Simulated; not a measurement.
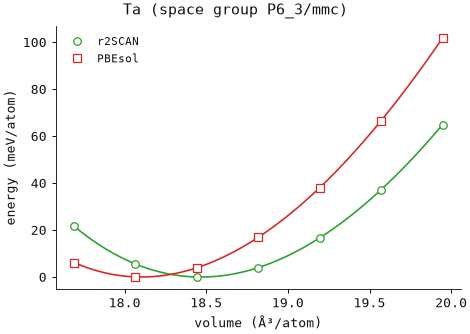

The figure shows the energy against volume, with one curve for each functional, for Ta (space group P6_3/mmc).

How it was computed, with an electronic-structure code: plane-wave DFT, no spin polarisation; energies at scaled volumes of the given cell, shape and fractions fixed, counted from the fit's minimum, third-order Birch-Murnaghan fit. All runs: no spin polarisation.

```tsv
setting	value
k mesh	11×11×5
occupations	Fermi–Dirac
smearing width	0.05 eV
potentials	built-in PAW
```

Settings that differ: r2SCAN: density cutoff 2000 eV, wave cutoff 500 eV; PBEsol: density cutoff 1680 eV, wave cutoff 420 eV.

### Order the curves by fitted equilibrium volume, smallest first.

PBEsol 18.102, r2SCAN 18.467 Å³/atom.

### Order the curves by fitted bulk modulus, smallest first.

r2SCAN 198.3, PBEsol 203.6 GPa.

Limits of the calculation: the atomic fractions, and in a volume scan the shape, are frozen while scaling, which makes layered, chain and framework solids too stiff.

Cost: 16 timed runs behind this (inputs of 2 atoms) took 5.2 s to 1.8 min of wall time each (median 11 s), on 2 threads of Intel Xeon at 2.5 GHz (Skylake/Cascade Lake). The hosts were shared with other jobs. The program was a development build.
